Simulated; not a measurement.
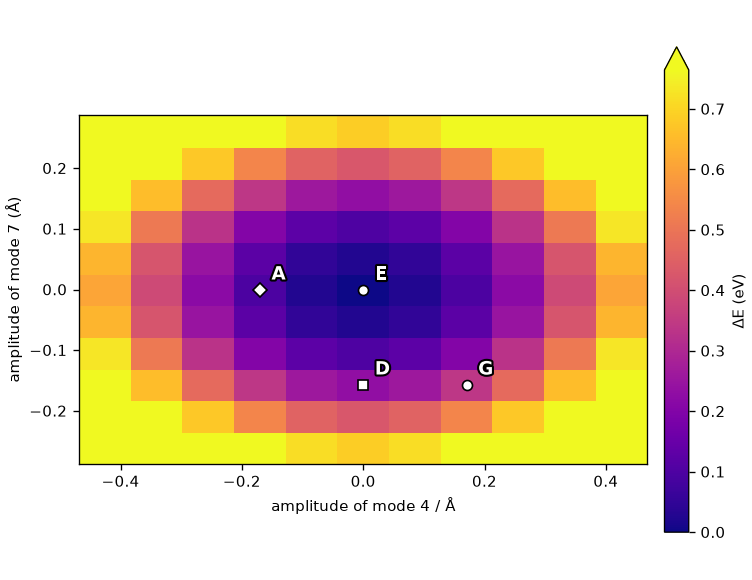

Si (I4/mmm, No. 139; 8 atoms in the cell). The energy is mapped over two normal modes frozen in (zone-centre modes of the 8-atom cell of this scan, which folds in the wave vector (0, 0, 1/2) of the primitive cell). Coordinates scanned: (1) amplitude of mode 4 (126 cm⁻¹), largest displacement; (2) amplitude of mode 7 (146 cm⁻¹), largest displacement. Nothing is relaxed (the cell and all other modes fixed). The scan uses an 11 × 11 grid; 36 points were computed and 85 follow by symmetry. Points are written as (first, second). All energies are given in eV per cell relative to the lowest grid point. The band gap closes in part of the range. All numbers below come from an electronic-structure code, DFT PBE, scalar-relativistic, plane waves, PAW. Settings: cutoff 420 eV, k-mesh 10×10×4 in the order of the run's cell vectors, gaussian smearing 0.05 eV, no spin polarisation.

The picture shows one coloured cell a grid point, one colour for all values above the top of the scale, lettered points.

Question: Rank the lettered points by energy, lowest first.

Answer: E (0.00 eV), A (0.10 eV), D (0.23 eV), G (0.34 eV).

Question: What kind of point is each of A, D, E, G: minimum, saddle, maximum or slope?

Answer: A: on a slope; D: on a slope; E: minimum; G: on a slope. (In these two coordinates alone; a stationary point may lie a little off the grid point.)

PAW datasets: the set soft_1.

Cost: the run behind this (8 atoms in its input) needed 19 min (wall time) on 2 threads of Arm Neoverse N1. The command was `dft run input.yaml --threads 2 --pin off --max-ram 4096MiB --backend cpu --events-out ev --progress --plain --runs-dir out`. The host was shared, and the program was a development build.
